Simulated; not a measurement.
TiSi₂ and related structures: several calculations on one system

**1. Relaxation**

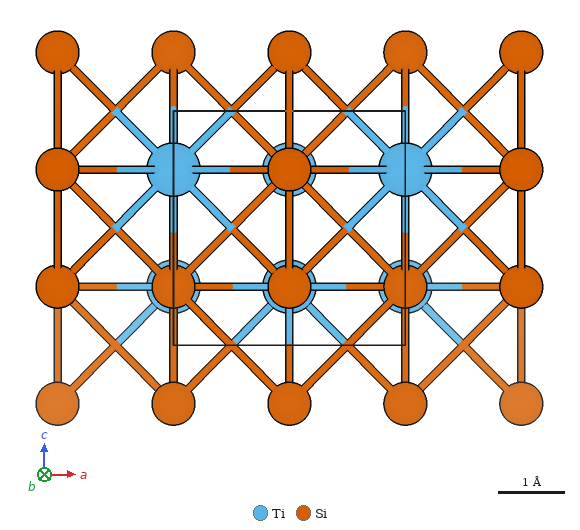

Solid TiSi2 (set up in Cmcm), before the relaxation. A ball-and-stick model of the conventional cell (2 times the calculation's cell), seen along the b axis. Lengths and directions refer to the drawn axes.

Method: DFT PBE, scalar-relativistic, plane waves, PAW.

Input file:
```yaml
crystal:
  lattice:
    - [1.765105025, -6.759281535, 0.0]
    - [1.765105025, 6.759281535, 0.0]
    - [0.0, 0.0, 3.56517397]
  atoms:
    - { symbol: Ti, position: [0.89688192, 0.10311808, 0.75] }
    - { symbol: Ti, position: [0.10311808, 0.89688192, 0.25] }
    - { symbol: Si, position: [0.55825145, 0.44174855, 0.75] }
    - { symbol: Si, position: [0.44174855, 0.55825145, 0.25] }
    - { symbol: Si, position: [0.24968518, 0.75031482, 0.75] }
    - { symbol: Si, position: [0.75031482, 0.24968518, 0.25] }
basis:
  ecutwfc: 420
kpoints:
  mp_grid: { grid: [10, 10, 10] }
hamiltonian:
  xc: pbe
scf:
  occupations: { method: gaussian, width: 0.1 }
output:
  forces: true
  stress: true
  eigenvalues: true
  write_density: true
  write_potential: true
  elf: true
  volumetric_format: npy
relax:
  adjacent_minimum: "off"
  f_tol: 0.005
  max_steps: 80
  cell: { stress_tol: 0.05 }
```

Launched with:
```bash
dft run input.yaml --threads 1 --pin off --max-ram 2560MiB --backend cpu --events-out ev --progress --plain --runs-dir out
```

Where does the relaxation end?

The largest moves relative to the cell, 0.012 Å, are those of Si3 and Si4. Si4 goes along +b. By element the largest moves are Si 0.012 Å, Ti 0.001 Å. Cell: a 3.530 → 3.548 Å (+0.5 %), b 13.519 → 13.561 Å (+0.3 %), c 3.565 → 3.579 Å (+0.4 %). Volume +1.2 %. Some distances before and after: Si3–Si4 2.379 → 2.403 Å, Ti1–Si3 2.806 → 2.827 Å, Si5–Si6 2.509 → 2.520 Å, Ti1–Si6 2.665 → 2.675 Å. The space group stays Cmcm (No. 63). After 4 accepted moves (5 points after the start) the energy has fallen by 1.3 meV per atom. Largest force component: 0.18 eV/Å at the start, 0.0008 eV/Å at the end. Pressure: 1.85 GPa at the start and 0.00 GPa at the end. At 1 point the geometry stayed and the basis and grid were re-selected for the new cell (energy shift of less than 0.05 meV per atom at most each time).

Step by step:

| step | E − E(0), meV/atom | largest force component, eV/Å | pressure, GPa | volume, Å³/atom | note |
| --- | --- | --- | --- | --- | --- |
| 0 | 0.00 | 0.1775 | 1.85 | 14.179 |  |
| 1 | -1.16 | 0.0956 | 0.19 | 14.345 |  |
| 2 | -1.29 | 0.0177 | -0.02 | 14.351 |  |
| 3 | -1.30 | 0.0008 | -0.01 | 14.351 |  |
| 4 | -1.30 | 0.0007 | 0.00 | 14.349 |  |
| 5 | -1.33 | 0.0008 | 0.00 | 14.349 | same geometry, new basis |

**2. Relaxation**

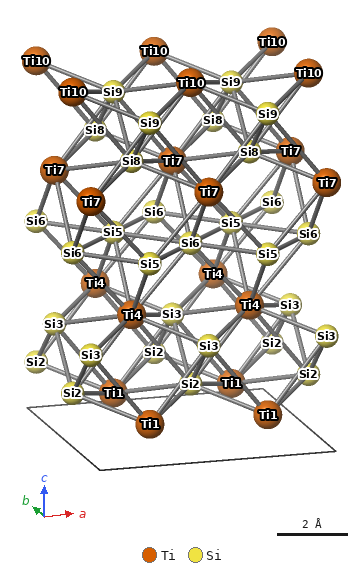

Starting structure of a slab of composition Ti$_{2}$Si$_{3}$ (cut from the Cmcm phase). Style: ball-and-stick. Shown: the 2 × 2 repeat of the cell, outlined in the plane, without the vacuum, slightly off an axis.

Case: (0 1 0) slab, atoms relaxed. The slab is the (0 1 0) face of TiSi2.

All numbers below come from DFT PBE, scalar-relativistic, plane waves, PAW.

The input:
```yaml
crystal:
  lattice:
    - [3.5476078545, 0.0, 0.0]
    - [0.0, 3.5792221399, 0.0]
    - [0.0, 0.0, 24.5787545238]
  atoms:
    - { symbol: Ti, position: [0.5, 0.25, 0.3051415804] }
    - { symbol: Si, position: [0.0, 0.75, 0.329435929] }
    - { symbol: Si, position: [0.0, 0.25, 0.394702132] }
    - { symbol: Ti, position: [0.5, 0.75, 0.4189964807] }
    - { symbol: Si, position: [0.5, 0.25, 0.4999051786] }
    - { symbol: Si, position: [0.0, 0.75, 0.5000948214] }
    - { symbol: Ti, position: [0.0, 0.25, 0.5810035193] }
    - { symbol: Si, position: [0.5, 0.75, 0.605297868] }
    - { symbol: Si, position: [0.5, 0.25, 0.670564071] }
    - { symbol: Ti, position: [0.0, 0.75, 0.6948584196] }
basis:
  ecutwfc: 420
kpoints:
  mp_grid: { grid: [10, 10, 1] }
hamiltonian:
  xc: pbe
scf:
  occupations: { method: gaussian, width: 0.1 }
output:
  forces: true
  eigenvalues: true
  write_density: true
  write_potential: true
  elf: true
  volumetric_format: npy
relax:
  adjacent_minimum: "off"
  f_tol: 0.02
  max_steps: 60
efield:
  axis: 3
  dipole_correction: true
  ramp_width: 0.04
```

Launched with:
```bash
dft run input.yaml --threads 1 --pin off --max-ram 2560MiB --backend cpu --events-out ev --progress --plain --runs-dir out
```

Where does the relaxation end?

After 5 geometry steps the energy has fallen by 0.536 eV per cell of the calculation. Largest force component: 1.3 eV/Å at the start, 0.016 eV/Å at the end. The largest moves relative to the structure's centre, 0.29 Å, are those of Si2 and Si9. Si2 goes along the normal (−c). By element the largest moves are Si 0.29 Å, Ti 0.18 Å. The cell stays as it was. Among the contacts that change: Si2–Ti4 2.827 → 3.054 Å, Si8–Ti10 2.827 → 2.613 Å, Ti1–Ti4 3.322 → 3.162 Å, Si2–Si3 2.403 → 2.537 Å. Bond angles that change, for instance: Si2–Ti1–Si2 153.3° → 174.5°, Si2–Ti1–Si3 104.5° → 116.2°, Si3–Ti1–Si3 77.7° → 85.5°. Cost: 7.6 min on 1 thread of Arm Neoverse V1, with other jobs on the host, peak memory 0.68 GiB.

History of the run:

```csv
step,"E − E(0), meV/atom","largest force component, eV/Å"
0,0.00,1.2775
1,-39.57,0.6743
2,-49.32,0.3905
3,-52.96,0.1179
4,-53.53,0.0362
5,-53.56,0.0159
```

After the run, drawn alike:

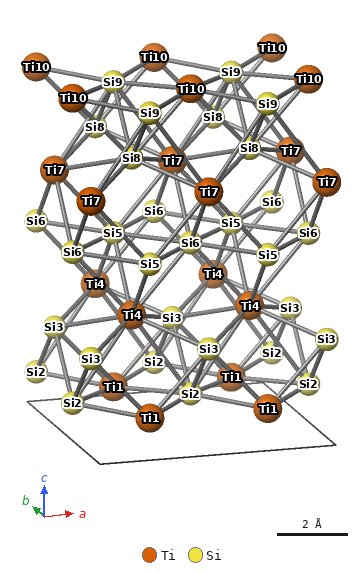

**3. A change**

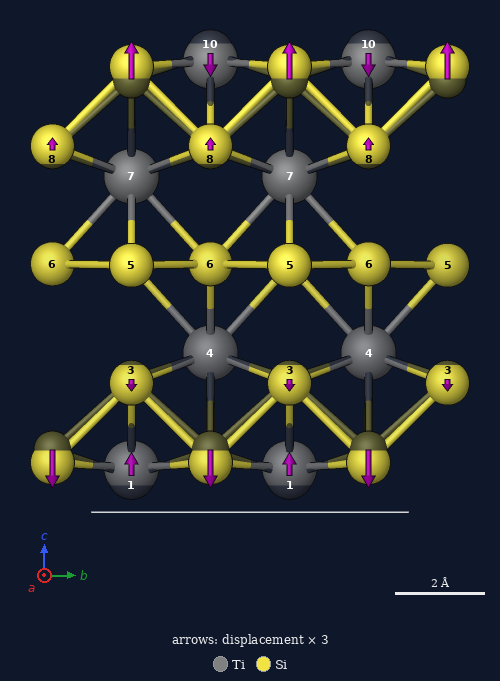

A (0 1 0) slab of TiSi₂ as cut from the relaxed bulk, drawn pale, and a changed version of it, drawn solid. The purple arrows show how the atoms are displaced, magnified 3 times. The picture is a ball-and-stick view of the 1 × 2 repeat of the cell, outlined in the plane, without the vacuum, seen along the a axis.

All numbers below come from an electronic-structure code, DFT PBE, scalar-relativistic, plane waves, PAW. (plane-wave cutoff 420 eV; occupations gaussian; smearing width 0.1 eV; no spin polarisation) The k-mesh is chosen for each cell (10×10×5, 10×10×1).

Question: Describe the change and its computed effect.

Answer: The atoms of the slab are relaxed at the bulk's in-plane cell. The slab isn't stoichiometric; relaxing it gains 0.341 J/m². The top spacing, between the Ti and Si planes, goes from 0.60 to 0.12 Å (−79.7 %), the bottom one (Ti to Si) from 0.60 to 0.12 Å (−79.7 %). The cell stays as it was. The largest moves relative to the structure's centre, 0.29 Å, are those of Si atoms. By element the largest moves are Si 0.29 Å, Ti 0.18 Å. Among the bonded contacts that change: Si–Ti 2.827 → 2.613 to 3.054 Å, Si–Si 2.403 → 2.537 Å, Si–Ti 2.590 → 2.523 to 2.612 Å, Si–Ti 2.672 → 2.672 to 2.685 Å.
